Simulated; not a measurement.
The compound is YMn2 (space group Fd-3m, No. 227), taken as a calculation's input that goes back to an entry of the Crystallography Open Database (an earlier step may have relaxed or displaced it).

Space group Fd-3m:1 (No. 227). a = 7.660 Å, b = 7.660 Å, c = 7.660 Å, α = 90.00°, β = 90.00°, γ = 90.00°
```tsv
atom	site	symmetry	x	y	z
Y	8a	-43m	0.0000	0.0000	0.0000
Mn	16d	.-3m	0.1250	0.1250	0.6250
```

Bonds are taken as Mn–Mn below 3 Å; Y is left out of the net, as the electropositive filling of the structure. The graph is simplified in the usual way: terminal and isolated atoms are pruned, two-connected atoms become edges.

What net does this leave?

The result is a uninodal 6-connected, three-periodic net: Mn is a 6-connected node. It is the crs net, known from the B net of the cubic Laves phase and of pyrochlore. It is a single net, without interpenetration.

```json
{"node": "Mn", "links": "6", "point symbol": "3⁶·6⁶·7³", "coordination sequence": "6 18 48 78 126 182"}
```

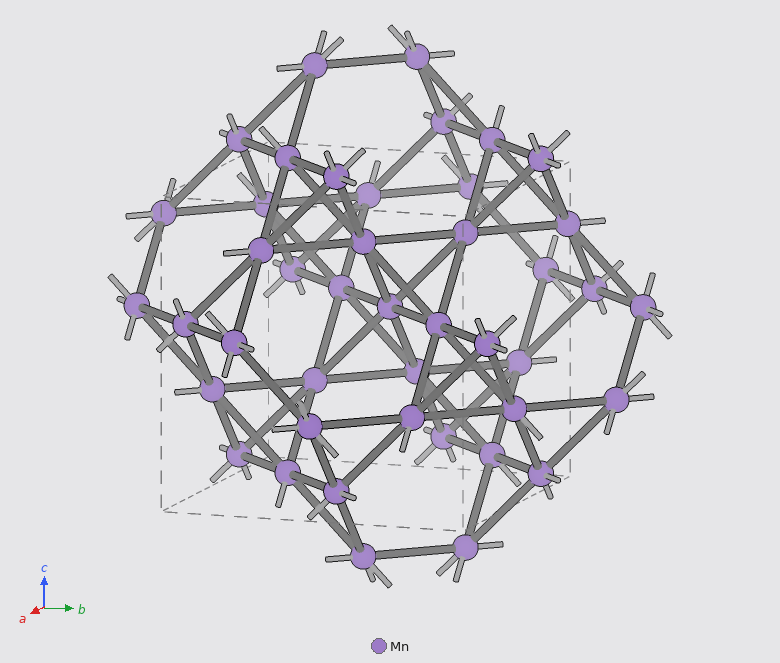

Nodes are coloured by element. Edges to nodes outside the piece are drawn as stubs.

Timing: the calculation behind this (6 atoms in its input) took 5.4 min on 2 threads (processor not recorded). The program was a development build.
